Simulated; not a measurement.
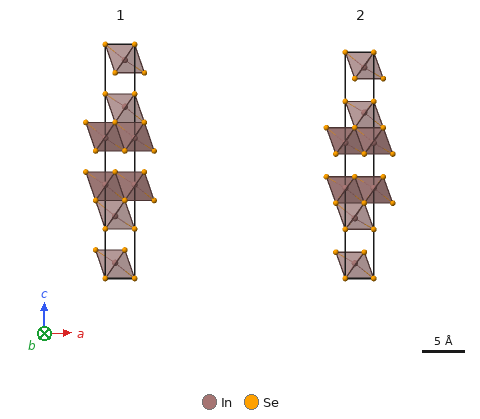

Two geometries of crystalline In$_{2}$Se$_{3}$ (a generated structure, set up in R-3m) (coarse preliminary run), drawn at one scale. One is the start of a relaxation, the other its converged end. Style: polyhedral. Shown: the conventional cell (3 times the calculation's cell), along the b axis. Lengths and directions refer to the drawn axes.

These are results of DFT PBEsol, scalar-relativistic, plane waves, PAW, not measurements. Settings: plane-wave cutoff 420 eV; k-point mesh 6 × 6 × 6; occupations gaussian; smearing width 0.1 eV; no spin polarisation; cell and atoms relaxed; force threshold 0.05 eV/Å; at most 60 steps.

Q: Which geometry has the lower energy?

A: Structure 2 is the relaxed one. Case: Bi → In on all its sites, cell and atoms relaxed. The largest moves relative to the cell, 0.15 Å, are those of Se atoms. By element the largest moves are Se 0.15 Å, In 0.01 Å. The volume changes by −8.9 %, with a = b 4.079 → 3.961 Å (−2.9 %), c 28.257 → 27.300 Å (−3.4 %). Near-neighbour distances that change, for instance: In–Se 2.818 → 2.650 Å, In–Se 3.020 → 2.931 Å. Bond angles that change, for instance: In–Se–In 92.7° → 96.7°, Se–In–Se 92.7° → 96.7°, Se–In–Se 174.6° → 171.6°. The space group stays R-3m (No. 166). After 4 accepted moves (5 points after the start) the energy has fallen by 101 meV per atom. The largest force component goes from 1.3 to 0.021 eV/Å. The pressure goes from −6.66 to 0.10 GPa. At 1 point the geometry stayed and the basis and grid were re-selected for the new cell (energy shift of 0.4 meV per atom at most each time). The run took 52 s on 2 threads of Intel(R) Xeon(R) Platinum 8259CL CPU @ 2.50GHz (Skylake/Cascade Lake), with other jobs on the host, peak memory 0.58 GiB.
